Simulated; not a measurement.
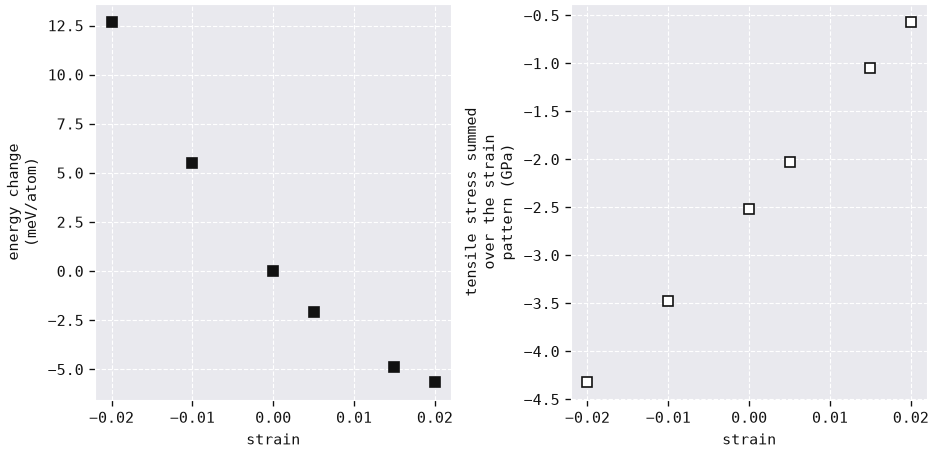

The picture above shows the energy change and tensile stress summed over the strain pattern against strain for Pb, space group P6_3/mmc (No. 194).

Cell as given: a = 3.480 Å, b = 3.480 Å, c = 5.590 Å, α = 90.00°, β = 90.00°, γ = 120.00°; 2 atoms.

Method: homogeneous strain of a crystal along one Voigt pattern with engineering shear, fractional coordinates fixed, by plane-wave density functional theory with PAW datasets, free energies less that of the undisturbed cell; scalar-relativistic. Level: PBEsol, no spin polarisation.

```
       setting                                                          value
   wave cutoff                                                         420 eV
        k mesh                                                       15×15×10
   occupations                                                       Gaussian
smearing width                                                        0.15 eV
       k shift                                         (0, 0, 0) (mesh steps)
         start                                                       as given
strain pattern  (0, 0, 1, 0, 0, 0) (xx yy zz yz xz xy with engineering shear)
```

The numbers behind the figure:

```csv
strain,energy change (meV/atom),tensile stress summed over the strain pattern (GPa)
-0.020,12.66,-4.317
-0.010,5.50,-3.480
0.000,0.00,-2.520
0.005,-2.08,-2.025
0.015,-4.89,-1.047
0.020,-5.63,-0.573
```

Caveats: reference crystal is not relaxed.

Timing: 6 of the runs behind this (PBEsol single point; inputs of 2 atoms) took 9.8 to 20 s of wall time each (median 10 s), on one thread of Arm Neoverse V1 (where recorded). Launch command of the longest: `dft run input.yaml --threads 1 --pin off --max-ram 2560MiB --backend cpu --events-out ev --progress --plain --runs-dir out`. Some hosts were shared, so the times are rough. The program was a development build.
